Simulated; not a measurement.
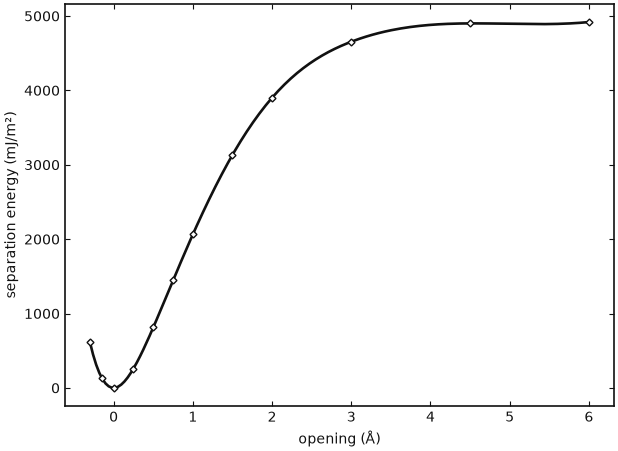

The picture above shows the separation energy against opening.

Computed with an electronic-structure code: rigid opening of a crystal across a plane by lengthening cell vector c along the normal, one cut a cell, unrelaxed, by plane-wave density functional theory with PAW datasets, free energies less that of the undisturbed cell; scalar-relativistic. Level: PBEsol, no spin polarisation.

For which of these solids was it computed?
A. Hf₂S, P6_3/mmc (No. 194), 18.9 Å³/atom
B. SnAu₅, R32 (No. 155), 17.9 Å³/atom
C. Au, Im-3m (No. 229), 18.2 Å³/atom

Answer. A, Hf₂S: separation energy from 0.0 mJ/m² to 4918.6 mJ/m². The others give: SnAu₅, separation energy from 0.0 mJ/m² to 1718.0 mJ/m²; Au, separation energy from −58.2 mJ/m² to 2263.9 mJ/m².

For Au, limits of the calculation: reference crystal is not relaxed.

Time and hardware: 28 of the runs behind this (PBEsol single point; inputs of 4 to 12 atoms) took 8.4 s to 4.7 min of wall time each (median 12 s), on 2 threads of Intel Xeon 6975P-C (Granite Rapids). The hosts were shared, and the program was a development build.
